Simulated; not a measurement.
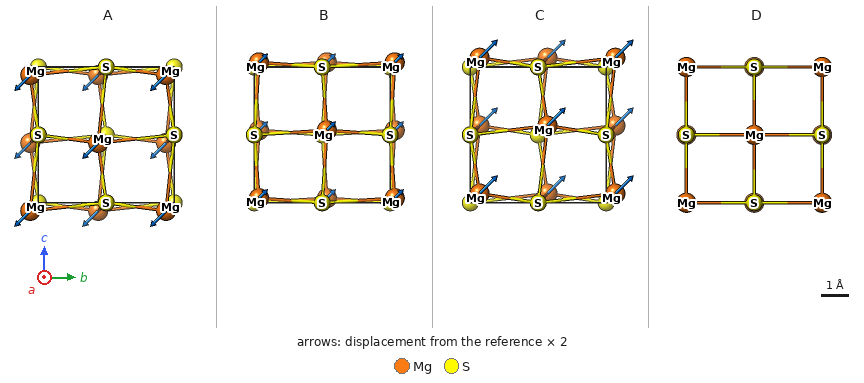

Crystalline MgS (Fm-3m): the whole Mg sublattice is shifted rigidly, towards the nearest copy of atom 1 (Mg) at 3.679 Å, all else fixed. The picture is a ball-and-stick view of the conventional cell (4 times the calculation's cell), seen along the a axis. Blue arrows: displacements from the reference. Lengths and directions refer to the drawn axes.

All numbers below come from DFT PBEsol, scalar-relativistic, plane waves, PAW. Set-up: plane-wave cutoff 420 eV; k-point mesh 8 × 8 × 8; occupations gaussian; smearing width 0.05 eV; no spin polarisation. Energies (free energies at the smearing named) are counted from the cell as listed in its source, which wasn't relaxed.

### Rank the frames from lowest to highest energy.

Lowest first: D (the displacement 0.00 Å, 0 meV/cell), B (the displacement −0.25 Å, 91 meV/cell), A (the displacement 0.4375 Å, 304 meV/cell), C (the displacement −0.50 Å, 409 meV/cell). Over the whole scan: the lowest computed point lies at the displacement 0.00 Å (0 meV/cell). The end points stand at 409 meV/cell (−0.50 Å) and 409 meV/cell (0.50 Å). The curvature at zero is about 2.8 eV/Å² per cell. The well is symmetric. At the highest point the shortest interatomic distance is 2.28 Å, against 2.60 Å in the reference. The distortion takes the space group from Fm-3m to Imm2.

Run times: 9 of the runs behind this (PBEsol single point; inputs of 2 atoms) took 1.6 to 3.8 s of wall time each (median 3.7 s), on one thread of Arm Neoverse N1 or Arm Neoverse V1. Launch command: `dft run input.yaml --threads 1 --pin off --max-ram 2560MiB --backend cpu --events-out ev --progress --plain --runs-dir out`. The hosts were shared, so the times are rough. The program was a development build.
